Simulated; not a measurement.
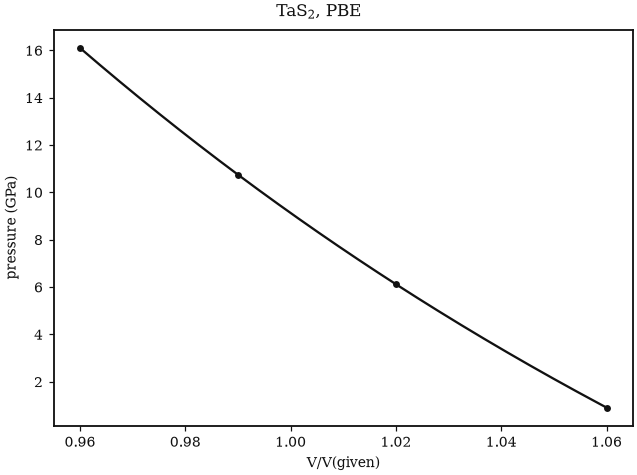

The plot gives the computed pressure against V/V(given) for TaS₂, space group P-3m1 (No. 164).

The given structure:
```
Ta S
1.0
     3.35000    0.00000    0.00000
    -1.67500    2.90120    0.00000
     0.00000    0.00000    5.86000
Ta S
1 2
Direct
  0.00000 0.00000 0.00000
  0.33333 0.66667 0.25000
  0.66667 0.33333 0.75000
```

Method: periodic Kohn-Sham DFT of a crystal at fixed atoms, scaled to the stated factor times the given cell; pressure positive in compression. Level: PBE.

method all-electron PAW; relativity scalar; k mesh 9×9×5; occupations Fermi–Dirac; smearing width 0.03 eV; nucleus Gaussian.

V(given) is 18.98 Å³/atom.

From this curve and the settings, what does the calculation give for the largest field gradient Vzz at the same points?

The largest field gradient Vzz rises from −17.519 1e21 V/m² at V/V(given) 0.96 to −15.782 1e21 V/m² at 1.06.

| V/V(given) | largest field gradient Vzz (1e21 V/m²) |
| --- | --- |
| 0.96 | −17.519 |
| 0.99 | −16.957 |
| 1.02 | −16.431 |
| 1.06 | −15.782 |

Keep in mind: field gradient without spin-orbit coupling on heavy atoms; no gap: field gradients move with the k mesh; no spin-orbit coupling on heavy atoms; the volumes run don't bracket the minimum of the energy, so any equilibrium value is extrapolated; shape and atomic fractions are frozen while scaling, which makes layered, chain and framework solids too stiff.

Time and hardware: 4 timed runs behind this (inputs of 3 atoms) needed 11 s of wall time each, on one thread of Intel Xeon 6975P-C (Granite Rapids). Launch command: `dft run input.yaml --threads 1 --pin off --max-ram 6144MiB --backend cpu --events-out ev --progress --plain --runs-dir out`. The hosts were shared with other jobs. The program was a development build.
